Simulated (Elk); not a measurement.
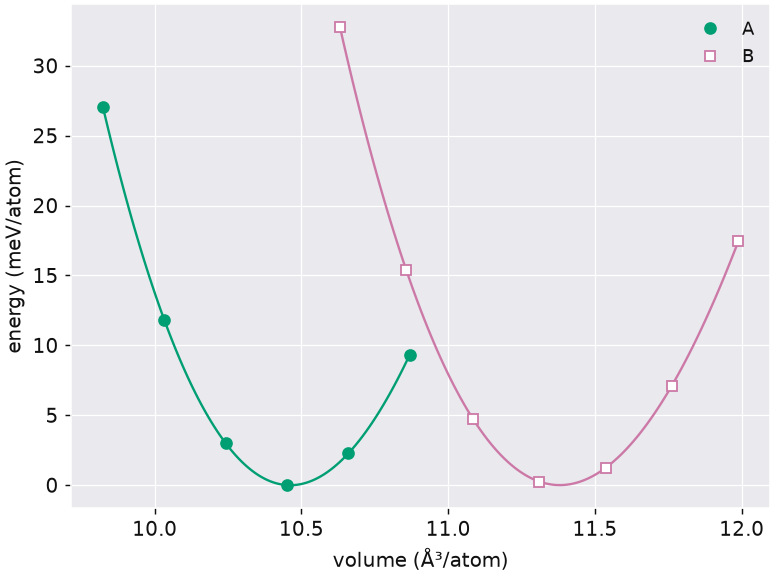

The figure compares two calculations of the energy against volume, each curve from its own zero. The first is for GaN, space group P6_3mc (No. 186).

The cell holds 4 atoms.

Method: all-electron LAPW DFT, no spin polarisation; energies at scaled volumes of the given cell, shape and fractions fixed, counted from the fit's minimum, third-order Birch-Murnaghan fit (Elk 11.2.3 (patched build)). Level: PBEsol.

- k mesh: 10×10×5
- occupations: Fermi–Dirac
- smearing width: 0.05 eV
- potentials: APW+lo converged
- program settings: rgkmax 10

In the second, Ga is replaced by Al on all its sites, which gives AlN in the same structure. The second calculation uses k mesh 10×10×6.

> Which of A and B is the second calculation, and what did the change do?

A. The equilibrium volume falls from 11.38 to 10.46 Å³/atom (−8.1 %) and the bulk modulus rises from 189 to 201 GPa (+6.3 %).

For both, limits of the calculation: the atomic fractions, and in a volume scan the shape, are frozen while scaling, which makes layered, chain and framework solids too stiff.

V0 and the bulk modulus come from third-order Birch–Murnaghan fits.

Of two timed runs behind this (PBEsol equation of state; inputs of 4 atoms), the shorter took 44 min of wall time and the longer 52 min, on 8 threads of Intel Xeon 6975P-C (Granite Rapids) or Intel Xeon Platinum 8488C (Sapphire Rapids). Launch command: `OMP_NUM_THREADS=8 elk`. The hosts were shared, so the times are rough.
